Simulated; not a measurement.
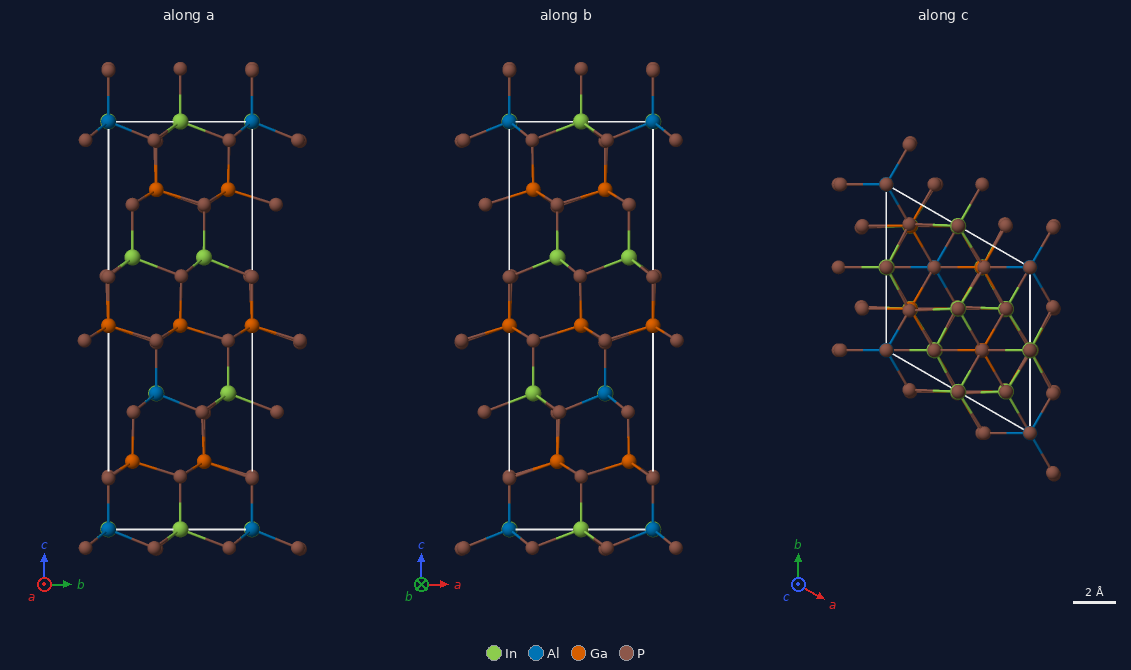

Structure drawing (ball-and-stick), viewed along the a axis, along the b axis and along the c axis. The lines enclose the conventional unit cell; boundary atoms appear with their images. Some atoms of the next cells are drawn as well.

The composition is AlIn3Ga4P8.

### How many neighbours does Al have, and of what kind?

Each Al has four P in a tetrahedral arrangement at about 2.4 Å.

### Describe the coordination of Ga.

Four P in a tetrahedral arrangement at about 2.3 to 2.4 Å.

### Does the bonding give isolated units, chains, sheets or a framework?

The bonds build a three-dimensional framework.

The structure comes from a structure listed in the Materials Project, with elements exchanged, so it need not be a known form of the compound. The structure drawn was relaxed with DFT PBEsol, scalar-relativistic, plane waves, PAW.

Timing: the PBEsol cell relaxation behind this (16 atoms in its input) took 7.5 min (wall time) on 2 threads of Intel Xeon Platinum 8259CL (Skylake/Cascade Lake), with a peak memory of 1.4 GiB. The host was shared with other jobs. The program was a development build.
